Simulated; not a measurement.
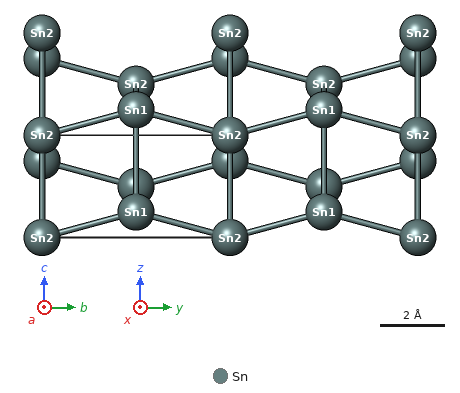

Energy scan for crystalline Sn (I4_1/amd), in which the cell is strained equally along x and y and separately along z, with the atoms kept at their fractional coordinates. x, y and z are the Cartesian axes of the input. The picture shows the reference cell. The picture is a ball-and-stick view of the conventional cell (2 times the calculation's cell), repeated 1 × 2 × 2 with one cell outlined, seen along the a axis. Lengths and directions refer to the drawn axes.

Method: DFT PBE, scalar-relativistic, plane waves, PAW. Set-up: plane-wave cutoff 420 eV; k-point mesh 16 × 16 × 16; occupations gaussian; smearing width 0.15 eV; no spin polarisation. Energies (free energies at the smearing named) are counted from the cell as listed in its source, which wasn't relaxed.

```xyz
2
Lattice="-2.9401 2.9401 1.5993 2.9401 -2.9401 1.5993 2.9401 2.9401 -1.5993" Properties=species:S:1:pos:R:3 pbc="T T T"
Sn    0.0000    2.9401    0.7997
Sn    0.0000    0.0000    0.0000
```

### Give the energy at each point on a grid with rows −0.050, −0.025, 0.000, 0.025, 0.050 and columns −0.050, −0.025, 0.000, 0.025, 0.050 (strain along x and y; strain along z).

Rows: strain along x and y; columns: strain along z; values in meV/atom.

|  | −0.050 | −0.025 | 0.000 | 0.025 | 0.050 |
| --- | --- | --- | --- | --- | --- |
| −0.050 | 161.2 | 120.7 | 93.8 | 77.4 | 68.9 |
| −0.025 | 77.4 | 46.2 | 29.1 | 21.7 | 21.7 |
| 0.000 | 34.1 | 10.1 | 0.0 | 0.3 | 7.6 |
| 0.025 | 22.1 | 4.2 | −0.1 | 5.6 | 18.9 |
| 0.050 | 32.6 | 21.3 | 22.1 | 32.6 | 50.3 |

In pairs of (strain along x and y; strain along z): the lowest computed point lies at (0.025, 0.000) (−0.1 meV/atom), the highest at (−0.050, −0.050) (161.2 meV/atom). The valley is tilted: raising the in-plane strain is made harder by raising the strain along z. Over the ranges scanned the energy rises more along the first axis, the in-plane strain. The pressure runs from −4.3 GPa at (0.050, 0.050) to 13.4 GPa at (−0.050, −0.050).

As a map, interpolated between the computed points (dots):

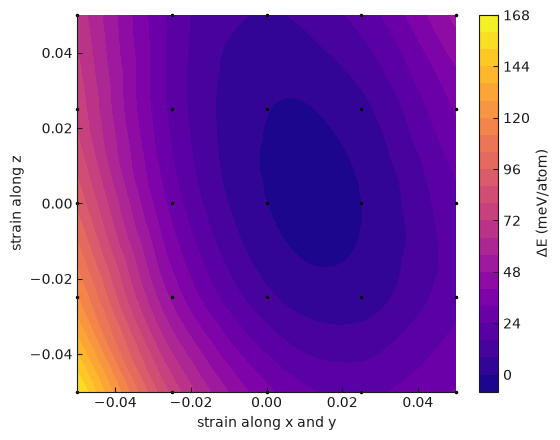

Time and hardware: 25 of the runs behind this (PBE single point; inputs of 2 atoms) took 13 to 23 s of wall time each (median 17 s), on one thread of Arm Neoverse V1 or Arm Neoverse V2. Launch command: `dft run input.yaml --threads 1 --pin off --max-ram 2560MiB --backend cpu --events-out ev --progress --plain --runs-dir out`. The hosts were shared with other jobs. The program was a development build.
